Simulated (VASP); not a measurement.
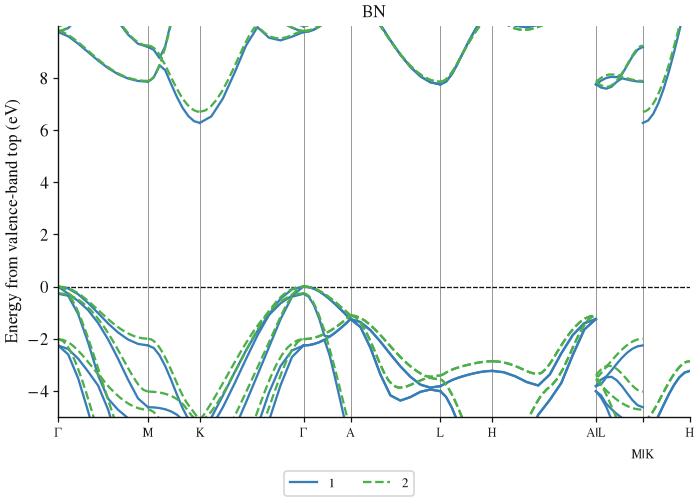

Band structures of wurtzite BN, space group P6_3mc, 4 atoms in the cell (a = 2.554 Å, c = 4.227 Å (hexagonal axes)), by two methods on the same cell. Each is counted from its own valence-band top.

Which curve is which? The methods: HSE03, TB-mBJ.

Answer. 1 is HSE03; 2 is TB-mBJ. HSE03 gives a gap of 6.28 eV along the path and TB-mBJ gives a gap of 6.70 eV along the path.

Settings. HSE03: VASP PAW PBE potentials, release 64 (N, B), no spin polarisation, no spin-orbit coupling, 8×8×4 k mesh, 520 eV cutoff, Gaussian smearing of 0.02 eV (VASP 6.6.1). TB-mBJ: VASP PAW PBE potentials, release 64 (N, B), no spin polarisation, no spin-orbit coupling, 12×12×6 k mesh, 520 eV cutoff, Gaussian smearing of 0.02 eV (VASP 6.6.1).

The PAW data sets were made with another functional. The usual form of BN is layered hexagonal. TB-mBJ: this is a model potential built to give gaps, with no total energy. The cell is at −8 GPa in HSE03.

Wall time of the runs with 4 atoms in the input: TB-mBJ band structure, 2.5 min on one MPI rank of Intel Xeon Platinum 8259CL (Skylake/Cascade Lake); HSE03 band structure, 11 min on 4 MPI ranks of AMD EPYC 9R45 (Zen 5). Each time covers all that its run computed. The hosts were shared with other jobs.
